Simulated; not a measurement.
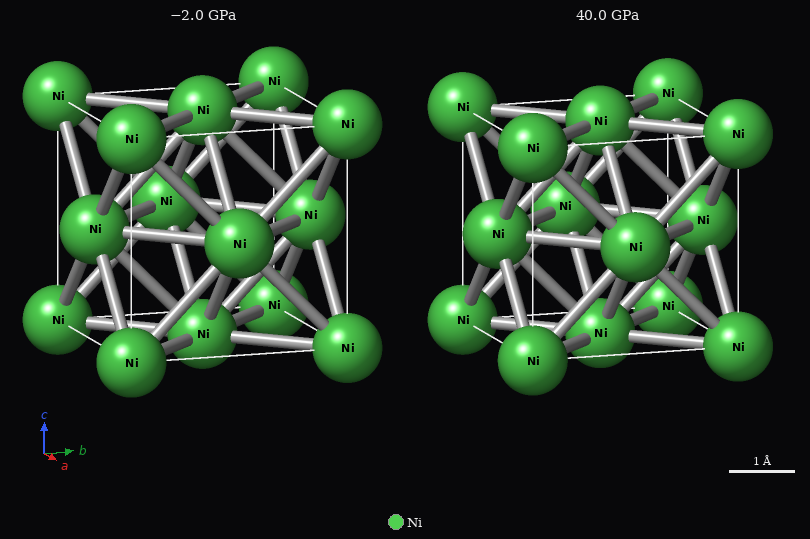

A crystal of Ni (set up in Fm-3m), relaxed (cell and atoms) at several target pressures. The picture shows the first and the last member. Style: ball-and-stick. Shown: the conventional cell (4 times the calculation's cell), slightly off an axis. Lengths and directions refer to the drawn axes.

Computed with an electronic-structure code: DFT PBE, scalar-relativistic, plane waves, PAW. Set-up: plane-wave cutoff 420 eV; k-point mesh 20 × 20 × 20 at −2.0 to 20.0, 22 × 22 × 22 at 40.0 GPa; occupations gaussian; smearing width 0.1 eV; collinear spin; cell and atoms relaxed; force threshold 0.008 eV/Å.

```json
{"pressure (GPa)": "−2.0", "volume (Å³/atom)": "11.001", "a (Å)": "3.530"}
{"pressure (GPa)": "0.0", "volume (Å³/atom)": "10.890", "a (Å)": "3.519"}
{"pressure (GPa)": "2.0", "volume (Å³/atom)": "10.783", "a (Å)": "3.507"}
{"pressure (GPa)": "5.0", "volume (Å³/atom)": "?", "a (Å)": "?"}
{"pressure (GPa)": "10.0", "volume (Å³/atom)": "10.412", "a (Å)": "3.466"}
{"pressure (GPa)": "20.0", "volume (Å³/atom)": "10.033", "a (Å)": "3.424"}
{"pressure (GPa)": "40.0", "volume (Å³/atom)": "9.450", "a (Å)": "3.356"}
```

> Estimate the missing row from the others, and compare with the calculation.

Murnaghan's form V = V₀(1 + B′P/B₀)^(−1/B′), with V₀ = 10.890 Å³ from the row at zero pressure, fits the other rows with B₀ = 201 GPa and B′ = 4.52 (largest miss 0.002 Å³). At 5.0 GPa it gives 10.890 × (1 + 4.52 × 5.0/201)^(−1/4.52) = 10.636 Å³ per atom. The calculation gives 10.633 Å³/atom (a = 3.491 Å). The estimate is 0.003 Å³/atom too high. From the first member to the last: Ni–Ni 2.496 → 2.373 Å.

The whole series:

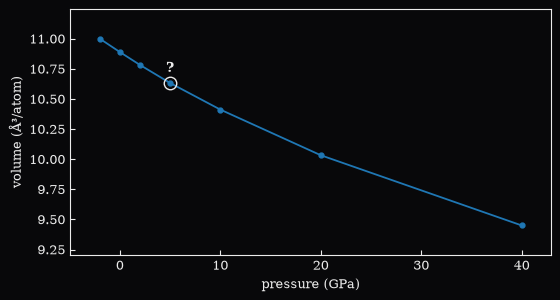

The cells carry a magnetic moment (0.7 to 0.6 μB per cell, summed over the sites, first to last member); only the order that this cell allows was tried.

Cost: 7 of the runs behind this took 21 to 42 s of wall time each (median 27 s), on one thread of Arm Neoverse V2 or Intel Xeon Platinum 8375C (Ice Lake). Among them: PBE cell relaxation, 42 s. Launch command: `dft run input.yaml --threads 1 --pin off --max-ram 2560MiB --backend cpu --events-out ev --progress --plain --runs-dir out`. The hosts were shared with other jobs. The program was a development build.
